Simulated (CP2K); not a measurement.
## Energy of MgTe along an even scaling of the cell

System: MgTe (Fm-3m, 2 atoms in the cell).
Method: Kohn-Sham DFT of a periodic cell, PBE, GTH-PBE with UZH-TZVP basis, no spin polarisation (CP2K 2026.2).

The 6 runs differ only in the geometry, by an even scaling of the cell at fixed fractional positions. The structure derives from a Materials Project entry.

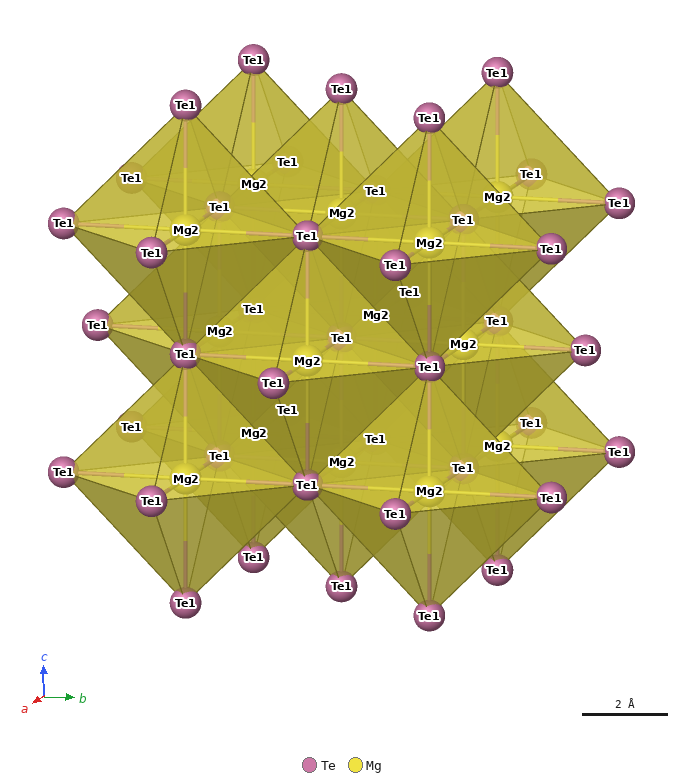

Figure 1. The structure of run 4 (polyhedral view of the cell 4 times as large as that of the calculation, set on its symmetry axes, seen slightly off an axis; polyhedra are completed across the faces of the cell; atoms are numbered from 1 in the order of the input).

### Input of run 4
```
&GLOBAL
  PROJECT mgte_eos
  RUN_TYPE ENERGY_FORCE
  PRINT_LEVEL LOW
&END GLOBAL
&FORCE_EVAL
  METHOD QS
  STRESS_TENSOR ANALYTICAL
  &DFT
    BASIS_SET_FILE_NAME BASIS_MOLOPT_UZH
    POTENTIAL_FILE_NAME POTENTIAL_UZH
    WFN_RESTART_FILE_NAME previous-RESTART.kp
    &MGRID
      CUTOFF 1400
      REL_CUTOFF 60
      NGRIDS 4
    &END MGRID
    &QS
      METHOD GPW
      EPS_DEFAULT 1.0E-10
    &END QS
    &KPOINTS
      SCHEME MONKHORST-PACK 8 8 8
      GAMMA_CENTERED T
      SYMMETRY T
      SYMMETRY_BACKEND SPGLIB
    &END KPOINTS
    &SCF
      SCF_GUESS RESTART
      EPS_SCF 1.0E-6
      MAX_SCF 100
      ADDED_MOS 10
      CHOLESKY OFF
      EPS_EIGVAL 1.0E-7
      &DIAGONALIZATION ON
        ALGORITHM STANDARD
      &END DIAGONALIZATION
      &MIXING ON
        METHOD BROYDEN_MIXING
        ALPHA 0.4
        BETA 1.5
        NBUFFER 8
      &END MIXING
      &SMEAR ON
        METHOD FERMI_DIRAC
        ELECTRONIC_TEMPERATURE [K] 580.226
      &END SMEAR
    &END SCF
    &XC
      &XC_FUNCTIONAL PBE
      &END XC_FUNCTIONAL
    &END XC
    &PRINT
      &KPOINTS ON
      &END KPOINTS
      &MULLIKEN ON
      &END MULLIKEN
      &MO ON
        ENERGIES T
        OCCUPATION_NUMBERS T
        &EACH
          QS_SCF 0
        &END EACH
        ADD_LAST NUMERIC
      &END MO
    &END PRINT
  &END DFT
  &SUBSYS
    &CELL
      ABC 4.2314408656 4.2314408656 4.2314408655
      ALPHA_BETA_GAMMA 59.9999999996 59.9999999996 59.9999999999
      PERIODIC XYZ
    &END CELL
    &COORD
      Te  4.2314408656 2.4430235228 1.7274784996
      Mg  0.0000000000 0.0000000000 0.0000000000
    &END COORD
    &KIND Te
      BASIS_SET TZVP-MOLOPT-PBE-GTH-q6
      POTENTIAL GTH-PBE-q6
    &END KIND
    &KIND Mg
      BASIS_SET TZVP-MOLOPT-PBE-GTH-q10
      POTENTIAL GTH-PBE-q10
    &END KIND
    &PRINT
      &ATOMIC_COORDINATES ON
      &END ATOMIC_COORDINATES
      &CELL ON
      &END CELL
    &END PRINT
  &END SUBSYS
  &PRINT
    &FORCES ON
    &END FORCES
    &STRESS_TENSOR ON
    &END STRESS_TENSOR
  &END PRINT
&END FORCE_EVAL
```

Command:
```bash
OMP_NUM_THREADS=1 cp2k.psmp -i mgte_eos.inp -o mgte_eos.out
```

Run 3 has the same physical settings and fractional positions; its lattice vectors (Å) are:
```
   4.175389    0.000000    0.000000
   2.087694    3.615993    0.000000
   2.087694    1.205331    3.409191
```

### Results, with one run withheld

```csv
run,volume per atom (Å³),"free energy per atom, from the lowest run given (meV)",pressure (GPa),gap on the mesh (eV)
1,24.686,43.09,5.63,0.37
2,25.211,26.88,4.29,0.35
3,25.736,?,?,?
4,26.787,1.75,0.99,0.32
5,27.312,0.00,0.09,0.31
6,27.837,2.21,−0.74,0.30
```

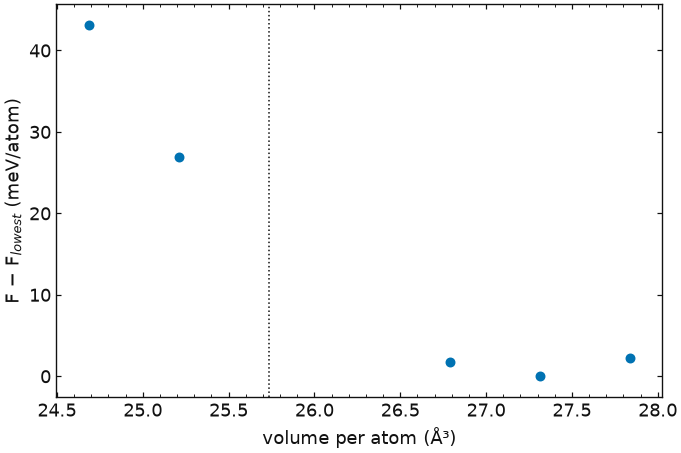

Figure 2. Free energy per atom of the runs given; the dotted line marks run 3.

What should run 3 give?

A cubic polynomial in V^(−2/3) (the Birch–Murnaghan form), fitted to the 5 runs given, misses them by at most 0.22 meV per atom. With x = V^(−2/3) − 0.11302 Å⁻², it reads F = 5.6697 + 4104.4 x + 7.4822e+05 x² − 8.6224e+06 x³ (meV per atom). At run 3 it gives 14.77 meV per atom, and the run itself gives 14.84. The slope of the fit gives a pressure −dF/dV of 3.13 GPa there, and the run prints 3.07 GPa. The two needn't agree exactly: the fit is approximate, and the printed stress carries an error of its own. The fit has its minimum at 27.263 Å³ per atom, where V d²F/dV² gives 52 GPa: the bulk modulus at this level, since symmetry fixes the shape and the positions. The gap on the mesh goes, without turning, from 0.37 eV in run 1 to 0.30 eV in run 6; run 3 has 0.34 eV. These are gaps of this functional on this mesh, which can miss the band edges; they aren't the measured gap.

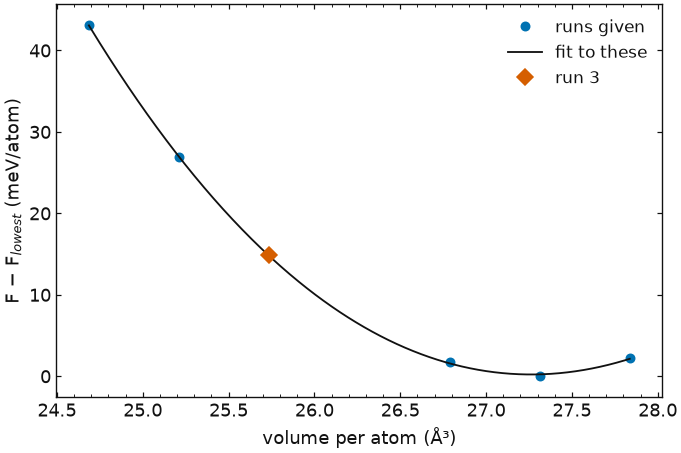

Figure 3. The fit and the withheld run.

### Some lines of the output (run 3)
```
[...]
 CELL| Volume [angstrom^3]:                                            51.472556
 CELL_REF| Volume [angstrom^3]:                                        51.472556
                        Smear method:                                FERMI_DIRAC
  Step     Update method      Time    Convergence         Total energy    Change
  Fermi energy:                                                 0.19100244575140
  Total energy:                                               -71.54328439854142
  Total energy (extrapolated to T->0):                        -71.54327694937152
 MO| E(Fermi):            0.191002 a.u.          5.197441 eV
 MO| Band gap:            0.096946 a.u.          2.638026 eV
 MO| Band gap:            0.103356 a.u.          2.812467 eV
 MO| Band gap:            0.143208 a.u.          3.896890 eV
 MO| Band gap:            0.172065 a.u.          4.682132 eV
 MO| Band gap:            0.181303 a.u.          4.933513 eV
```

Timing: 6 timed runs behind this (PBE single point; inputs of 2 atoms) needed 22 to 36 s of wall time each (median 30 s), on one thread of Arm Neoverse V1. The hosts were shared, so the times are rough.
